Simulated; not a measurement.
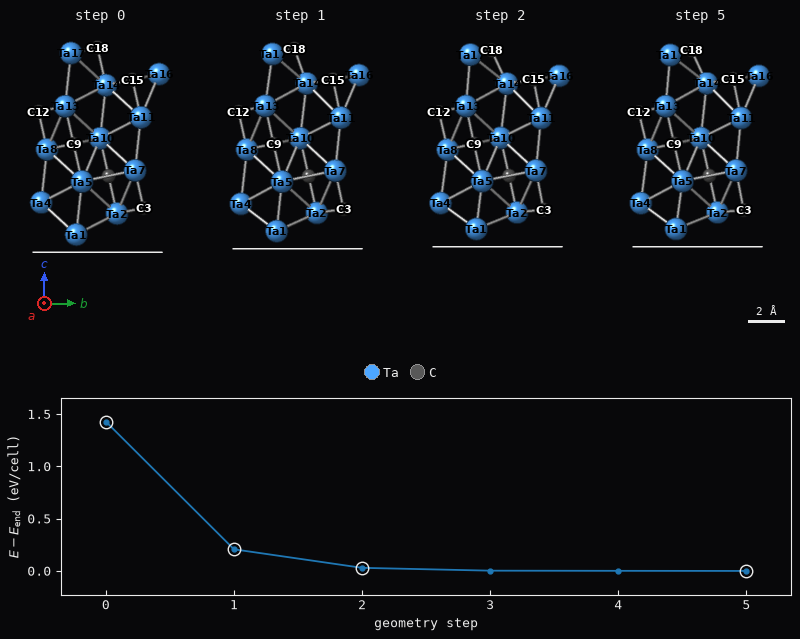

Frames of a relaxation of a slab of composition Ta$_{2}$C (cut from the P-3m1 phase), marked on the history of the run. Style: ball-and-stick. Shown: the 2 × 1 repeat of the cell, outlined in the plane, without the vacuum (origin shifted), along the a axis.

The slab is the (0 1 2) face of Ta2C.

Computed with DFT PBE, scalar-relativistic, plane waves, PAW.

The input:
```yaml
crystal:
  lattice:
    - [3.1216111256, 0.0, 0.0]
    - [0.0, 7.3383188794, 0.0]
    - [0.0, 0.0, 25.651773744]
  atoms:
    - { symbol: Ta, position: [0.5, 0.2060819358, 0.2923774424] }
    - { symbol: Ta, position: [0.0, 0.5224894062, 0.3390580284] }
    - { symbol: C, position: [0.5, 0.728571342, 0.3513454465] }
    - { symbol: Ta, position: [0.0, 0.9346532778, 0.3636328646] }
    - { symbol: Ta, position: [0.5, 0.2510607481, 0.4103134506] }
    - { symbol: C, position: [0.0, 0.4571426839, 0.4226008687] }
    - { symbol: Ta, position: [0.5, 0.6632246197, 0.4348882868] }
    - { symbol: Ta, position: [0.0, 0.9796320901, 0.4815688729] }
    - { symbol: C, position: [0.5, 0.1857140259, 0.493856291] }
    - { symbol: Ta, position: [0.0, 0.3917959617, 0.506143709] }
    - { symbol: Ta, position: [0.5, 0.7082034321, 0.5528242951] }
    - { symbol: C, position: [0.0, 0.9142853679, 0.5651117132] }
    - { symbol: Ta, position: [0.5, 0.1203673036, 0.5773991313] }
    - { symbol: Ta, position: [0.0, 0.436774774, 0.6240797173] }
    - { symbol: C, position: [0.5, 0.6428567098, 0.6363671354] }
    - { symbol: Ta, position: [0.0, 0.8489386456, 0.6486545535] }
    - { symbol: Ta, position: [0.5, 0.165346116, 0.6953351395] }
    - { symbol: C, position: [0.0, 0.3714280518, 0.7076225576] }
basis:
  ecutwfc: 420
kpoints:
  mp_grid: { grid: [11, 5, 1] }
hamiltonian:
  xc: pbe
scf:
  occupations: { method: gaussian, width: 0.1 }
output:
  forces: true
  eigenvalues: true
  write_density: true
  write_potential: true
  elf: true
  volumetric_format: npy
relax:
  adjacent_minimum: "off"
  f_tol: 0.02
  max_steps: 60
efield:
  axis: 3
  dipole_correction: true
  ramp_width: 0.04
```

Command:
```bash
dft run input.yaml --threads 8 --pin off --max-ram 15360MiB --backend cpu --events-out ev --progress --plain --runs-dir out
```

**Describe the path.**

Over 5 geometry steps the energy falls by 1.428 eV per cell of the calculation. Largest force component: 3.7 eV/Å at the start, 0.02 eV/Å at the end. C18 moves most relative to the layer's centre: 0.37 Å at 66° to the normal (−c side). Largest moves by element: C 0.37 Å, Ta 0.32 Å. The cell stays as it was. Among the contacts that change: Ta1–Ta5 3.043 → 2.758 Å, Ta17–C18 2.196 → 1.992 Å, Ta1–Ta4 3.122 → 2.934 Å, Ta14–C18 2.196 → 2.072 Å. Bond angles that change, for instance: Ta17–C18–Ta17 90.6° → 103.2°, Ta14–C18–Ta17 90.6° → 97.6°, Ta2–C3–Ta4 180.0° → 173.0°. From step 0 to 1: Ta1 moves most (0.20 Å), energy −1.221 eV per cell of the calculation. From step 1 to 2: C18 moves most (0.19 Å), energy −0.177 eV per cell of the calculation. From step 2 to 5: C15 moves most (0.03 Å), energy −29.7 meV per cell of the calculation.

Cost: the PBE relaxation behind this (18 atoms in its input) took 3 min on 8 threads of Arm Neoverse V1, with a peak memory of 2.8 GiB. The host was shared, so the time is rough. The program was a development build.
